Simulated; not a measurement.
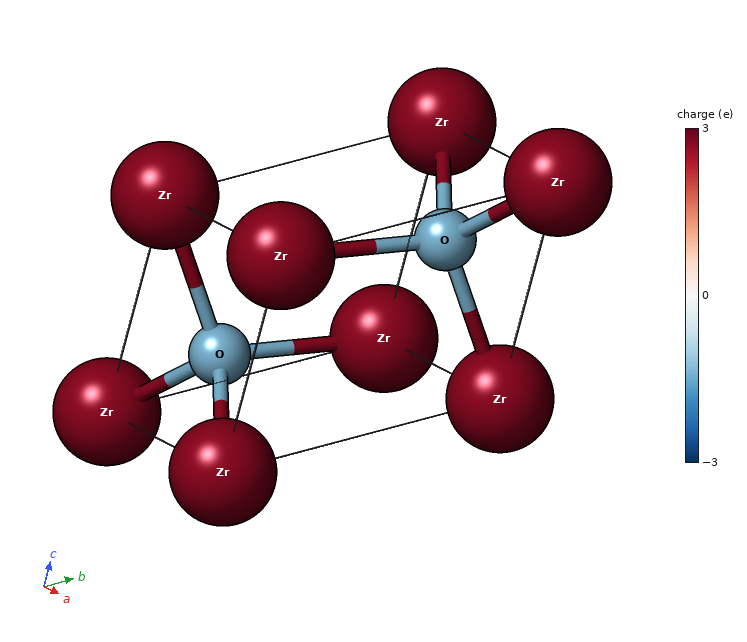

The figure gives a ball-and-stick picture of the atoms, viewed slightly off an axis. The lines enclose the simulation cell; boundary atoms appear with their images. The atoms of this ZrO2 cell are coloured by their Bader charge.

The numbers come from DFT PBE, scalar-relativistic, plane waves, PAW, using a kinetic-energy cutoff of 420 eV, an 8×8×8 k-point mesh, Gaussian smearing of 0.02 eV, no spin polarisation.

> What charges do the elements carry?

Most positive: Zr; most negative: O. Charges: about Zr +2.6 e; O -1.3 e. The transfer is large, as in an ionic solid.

Source of the structure: a structure as deposited in the Crystallography Open Database. Earlier steps of the study may have refined or changed the cell and positions. It was the input of a calculation with the program.

Run time: a run of the PBE single point behind this (3 atoms in its input) took 17 s of wall time on one thread of Arm Neoverse V1. The host was shared with other jobs. The program was a development build.
